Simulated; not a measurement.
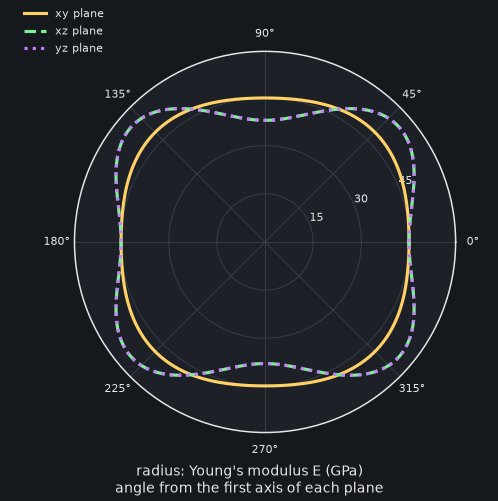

Method: elastic stress-strain coefficients at zero temperature from small strains of the given cell, Voigt order xx yy zz yz xz xy, Cartesian axes of the cell vectors; plane waves with PAW datasets, Γ-centred k mesh. Level: LDA, no spin polarisation.

| setting | value |
| --- | --- |
| wave cutoff | 420 eV |
| k mesh | 6×6×4 |
| occupations | fixed |
| ions | relaxed |
| strain amplitude | 0.002 |

Structure:
```xyz
12
Lattice="4.9433 0.0000 0.0000 0.0000 4.9433 0.0000 0.0000 0.0000 6.8684" Properties=species:S:1:pos:R:3 pbc="T T T"
Si    3.9766    3.9766    3.4342
Si    3.4383    1.5049    1.7171
Si    0.9667    0.9667    0.0000
Si    1.5049    3.4383    5.1513
O     1.2987    1.9108    5.6088
O     0.5608    3.7703    3.8917
O     3.6446    3.0324    2.1746
O     4.3825    1.1729    0.4575
O     3.7703    0.5608    2.9767
O     3.0324    3.6446    4.6938
O     1.1729    4.3825    6.4109
O     1.9108    1.2987    1.2596
```

Figure. Young's modulus as a function of direction in the xy, xz and yz planes for SiO₂, space group P4_32_12 (No. 96).

Over all directions E runs from 38 to 57 GPa, a ratio of 1.50. E is 45 GPa along x, 45 GPa along y and 38 GPa along z, and 57 GPa along the body diagonal x + y + z. The Hill averages are K = 11 GPa and G = 38 GPa, Poisson's ratio −0.29; K/G = 0.30.

Time and hardware: the LDA elastic-constant run behind this (12 atoms in its input) needed 6.9 min on 4 threads of AMD EPYC 7R43 (Zen 3), with a peak memory of 0.78 GiB. The command was `dft run input.yaml --threads 4 --pin off --max-ram 12288MiB --backend cpu --events-out ev --progress --plain --runs-dir out`. The host was shared, so the time is rough. The program was a development build.
